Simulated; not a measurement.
## Electronic structure of MgO in real space

The calculation's input:

```
crystal:
  lattice:
    - [0.0, 2.0970013927, 2.0970013927]
    - [2.0970013927, 0.0, 2.0970013927]
    - [2.0970013927, 2.0970013927, 0.0]
  atoms:
    - { symbol: Mg, position: [0.0, 0.0, 0.0] }
    - { symbol: O, position: [0.5, 0.5, 0.5] }
basis:
  ecutwfc: 420
kpoints:
  mp_grid: { grid: [10, 10, 10] }
hamiltonian:
  xc: pbesol
scf:
  occupations: { method: gaussian, width: 0.02 }
output:
  forces: true
  stress: true
  eigenvalues: true
  write_density: true
  write_potential: true
  elf: true
  volumetric_format: npy
relax:
  adjacent_minimum: "off"
  f_tol: 0.005
  max_steps: 80
  cell: { stress_tol: 0.05 }
```

Command:

```sh
dft run input.yaml --threads 8 --pin off --max-ram 16384MiB --backend cpu --events-out ev --progress --plain --runs-dir out
```

Below, planes, directions and counts refer to the conventional cell (a = 4.21 Å, b = 4.21 Å, c = 4.21 Å, α = 90.00°, β = 90.00°, γ = 90.00°).

The fields are those of the run's last geometry, not of the input's.

Space group Fm-3m; a cell that goes back to a database of computed crystals (as listed there, or changed since), not necessarily the ambient phase.

The calculation used an electronic-structure code, DFT PBEsol, scalar-relativistic, plane waves, PAW.

Core electrons are frozen (PAW), and the valence fields are smoothed inside the atomic spheres.

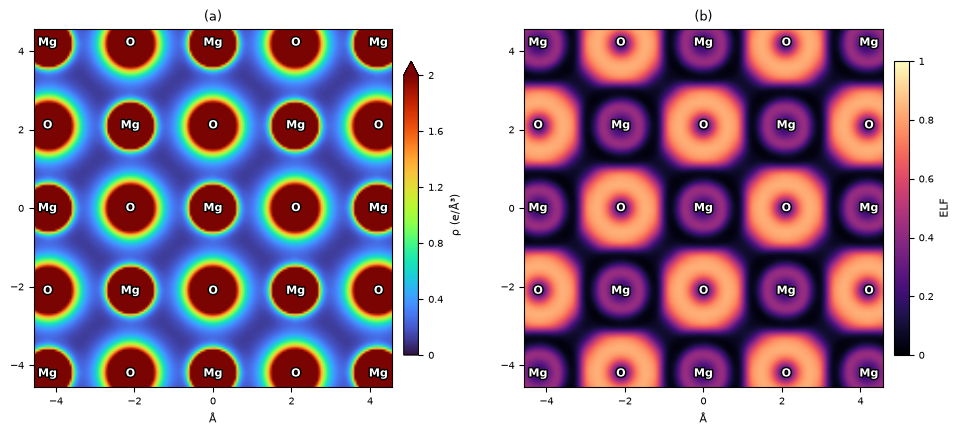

Figure 1. (a) valence electron density; (b) ELF on the (100) plane of the conventional cell.

What do the fields say about this system?

- Atoms in the plane: Mg and O.
- Mg–O (2.11 Å): the density is about 0.34 e/Å³ at the midpoint; the ELF peaks at about 0.85 in the valence shell of O, 0.6 Å from its nucleus, and is about 0.35 at the midpoint (an ionic contact with no shared pair).
- Between the atoms the lowest density in this plane is 0.12 e/Å³.

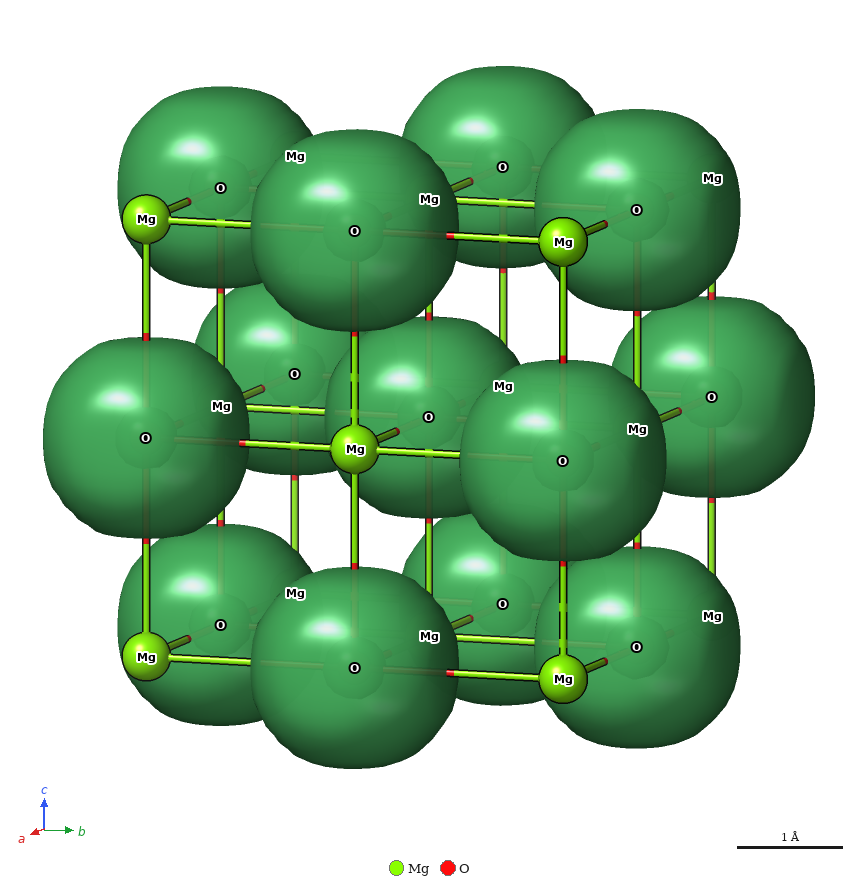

Figure 2. Isosurface of the ELF at 0.6 (green), seen slightly off an axis. Core shells and regions of very low density are left out. Sticks mark near contacts.

What do the ELF domains correspond to?

The surface consists of four regions wrapped around O (the valence shell of each), counted in one cell of 8 atoms. Regions shared between cells count once.

Metal or insulator at this level of theory?

It is gapped, with a Kohn–Sham gap of 4.6 eV at the computed k-points, an upper bound to the gap of this method.

Run time: the PBEsol cell relaxation behind this (2 atoms in its input) took 1.6 s of wall time on 8 threads of Arm Neoverse V1, with a peak memory of 0.21 GiB. The host was shared, and the program was a development build.
